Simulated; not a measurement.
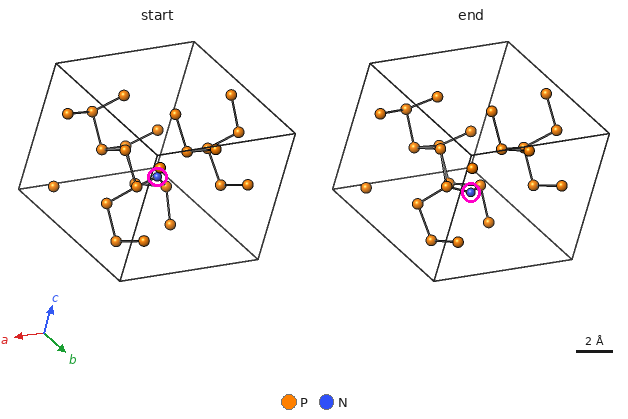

The two relaxed end points of a path for a defect cell of composition P₂₄N (25 atoms in the cell). A ball-and-stick model of the simulation cell (origin moved), seen from a free direction. The moving atom is ringed, with any periodic copies. Bonds to atoms that aren't drawn are left out.

Level of theory: DFT PBE+D3(BJ), scalar-relativistic, plane waves, PAW.

Set-up: plane-wave cutoff 420 eV; k-point mesh 4 × 4 × 4; Gaussian smearing 0.1 eV; 5 movable images; climbing image.

Start:
```xyz
25
Lattice="4.9838 -5.0958 -4.1669 -4.9838 5.0958 -4.1669 4.9838 5.0958 4.1669" Properties=species:S:1:pos:R:3 pbc="T T T"
P     1.5819    3.9982   -0.1581
P     1.6402    3.9031   -4.5961
P     3.2763   -1.0376   -4.4457
P     4.9750    4.0698   -0.3057
P    -0.0159    9.1244   -0.3142
P    -1.6297    3.8454   -4.5792
P     1.6319   -1.1252   -1.8140
P     1.6487   -1.0485   -5.9743
P     3.3484    4.0157    2.3180
P     4.9823   -1.0627   -1.9523
P    -0.0183    3.9727   -1.7115
P     3.2288    3.9225   -1.6768
P     6.6017    0.9509    0.2133
P     1.6261    6.2221    0.3812
P     3.4528    0.9023    0.1679
P     0.2509    1.1846    0.1686
P     0.0011    1.1375   -3.8270
P     3.3306    1.1314   -3.8368
P     1.6683    1.0687   -2.3549
P     1.8740    1.0688   -6.7149
P     3.3232    6.1994    1.8322
P     4.9604    1.1416   -2.2966
P     0.0102    6.1091   -2.4761
P     2.9098    6.1251   -2.1692
N    -0.6602    1.5875   -6.8497
```

End:
```
P N
1.0
     4.98379   -5.09576   -4.16686
    -4.98379    5.09576   -4.16686
     4.98379    5.09576    4.16686
P N
24 1
Direct
  0.20195 0.42192 0.55921
  0.70104 0.93024 0.56505
  0.84922 0.41146 0.22921
  0.52554 0.42217 0.89143
  0.05819 0.93367 0.89428
  0.37980 0.93443 0.22497
  0.40566 0.12333 0.06694
  0.86727 0.58146 0.05176
  0.04753 0.11264 0.73355
  0.72118 0.11473 0.40283
  0.19736 0.57783 0.37415
  0.54723 0.60759 0.73022
  0.58958 0.04913 0.75019
  0.13339 0.57229 0.77082
  0.28518 0.05231 0.43173
  0.03111 0.09071 0.14241
  0.46978 0.57814 0.10823
  0.81010 0.58644 0.44770
  0.46594 0.40626 0.28071
  0.94661 0.86890 0.26432
  0.12401 0.40240 0.94484
  0.78879 0.40061 0.61020
  0.25707 0.85868 0.57547
  0.57839 0.88647 0.92440
  0.82764 0.08384 0.05534
```

### What barrier does the band find between them, and by what path?

The barrier is about 0.068 eV in both directions, with image 3 at the top; the ends have the same energy. The N atom travels furthest, 0.95 Å from end to end, along [2 3 −1], on a path that bends up to 0.11 Å away from the straight line. At the highest image its nearest neighbour (P) is 1.61 Å away, against 1.60 Å at the start, and the surrounding atoms stand up to 0.04 Å off the mean of their end positions. The band is converged.

Energies of the converged images:

```
image  path (Å)  E (eV)
    0      0.00   0.000
    1      0.23   0.020
    2      0.46   0.054
    3      0.69   0.068
    4      0.92   0.054
    5      1.16   0.020
    6      1.39   0.000
```

The geometry at the top of the path:

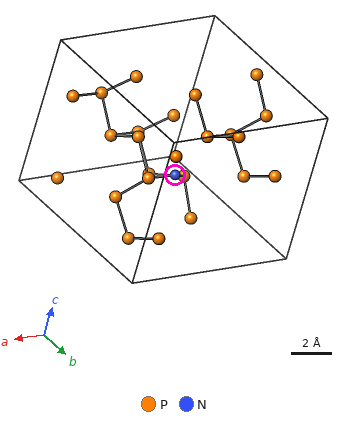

Limits of the set-up: the cell has an odd number of electrons but was run without spin polarisation; the periodic images lie only 8.3 Å apart, so the values are limited by the cell's size.

Cost: the PBE+D3(BJ) path search behind this (25 atoms in its input) took 16 min on 4 threads of virtual AMD Turin (Zen 5), with a peak memory of 5 GiB. The command was `dft run input.yaml --threads 4 --pin off --max-ram 10240MiB --backend cpu --events-out ev --progress --plain --runs-dir out`. The host was shared, so the time is rough. The program was a development build.
